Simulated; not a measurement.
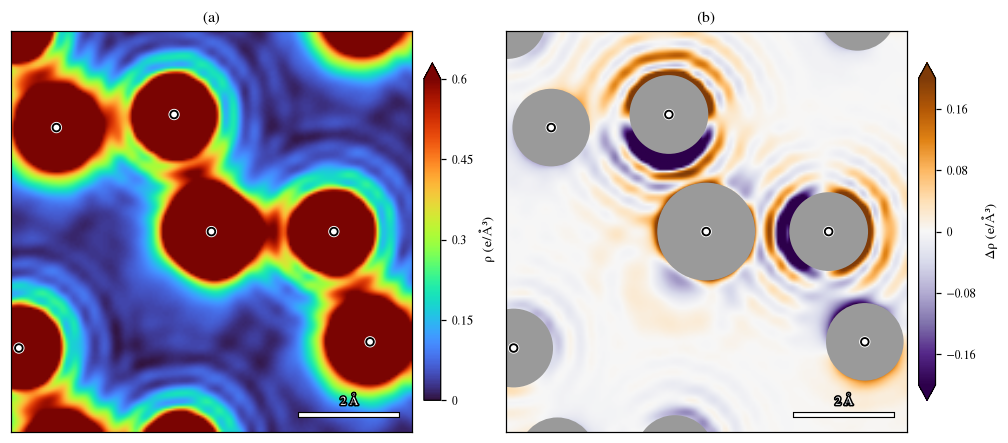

A point defect in Ga2AsP, in a 64-site supercell (relaxed): (a) valence pseudo-density and (b) its difference from the perfect crystal, on a plane through the defect site (centre) and two of its neighbours; periodic copies of the defect may show near the edges. Circles mark nuclei; grey discs cover the cores in (b).

Host space group R3m; k mesh 2×1×1, Gaussian smearing of 0.05 eV; spin-polarised. The host cell comes from a database of computed structures, not from a measurement. Periodic copies of the defect are only 7.9 Å apart, so its states may overlap. The defect started at one place with small seeded moments; other sites and spin states weren't tried.

The calculation used DFT PBE, scalar-relativistic, plane waves, PAW.

### Which defect is it: an arsenic vacancy, interstitial H or Ta on a phosphorus site?

Ta on a phosphorus site: the site holds an atom whose density differs from that of its host twins. Counted by group, the number of valence electrons is unchanged (the map also holds the semicore shells that the PAW files keep).

Timing: 3 timed runs behind this (inputs of 64 atoms) took 38 s to 6.7 min of wall time each, on 8 threads of Arm Neoverse N1. Launch command: `dft run input.yaml --threads 8 --pin off --max-ram 16384MiB --backend cpu --events-out ev --progress --plain --runs-dir out`. The machines were shared with other jobs. The program was a development build.
